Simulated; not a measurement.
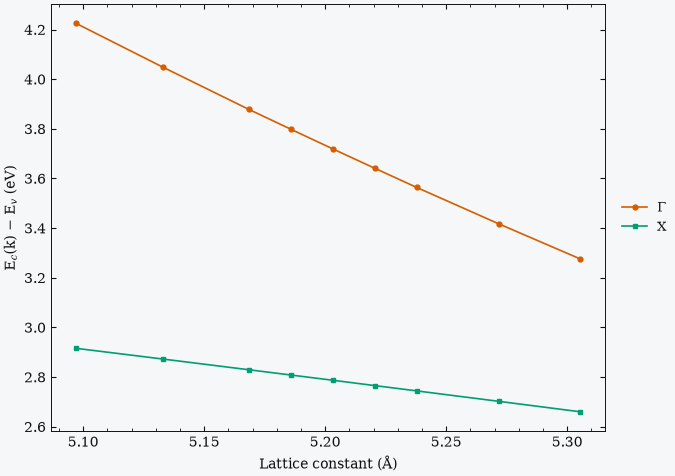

Lowest conduction level at Γ, counted from the valence-band top at Γ, and the lowest one over the whole k mesh, at X.

System: rocksalt MgS, space group Fm-3m (No. 225), 2 atoms in the primitive cell. The cell is scaled uniformly. PBE, all-electron LAPW, no spin polarisation, no spin-orbit coupling, 8×8×8 k mesh, Fermi-Dirac smearing of 0.01 eV.

> How does each level move from a = 5.097 Å to a = 5.305 Å?

Γ falls by 0.94 eV and X falls by 0.26 eV.

> What are the deformation potentials dE/d ln V?

Straight lines against ln V have slopes of −7.9 eV at Γ and −2.1 eV at X.

The values:
| cell | Γ (eV) | X (eV) | pressure (GPa) |
| --- | --- | --- | --- |
| a = 5.097 Å | 4.22 | 2.92 | 6.7 |
| a = 5.133 Å | 4.05 | 2.87 | 4.6 |
| a = 5.168 Å | 3.88 | 2.83 | 2.8 |
| a = 5.186 Å | 3.80 | 2.81 | 2.0 |
| a = 5.203 Å | 3.72 | 2.79 | 1.2 |
| a = 5.221 Å | 3.64 | 2.77 | 0.4 |
| a = 5.238 Å | 3.56 | 2.74 | −0.3 |
| a = 5.272 Å | 3.42 | 2.70 | −1.7 |
| a = 5.305 Å | 3.28 | 2.66 | −2.9 |

LDA, GGA and most meta-GGA functionals understate gaps.

Cost: 9 timed runs behind this (inputs of 2 atoms) needed 3.3 to 6.5 s of wall time each (median 4.6 s), on one thread of Arm Neoverse V2. Launch command: `dft run input.yaml --threads 1 --pin off --max-ram 3072MiB --backend cpu --events-out ev --progress --plain --runs-dir out`. The hosts were shared, so the times are rough. The program was a development build.
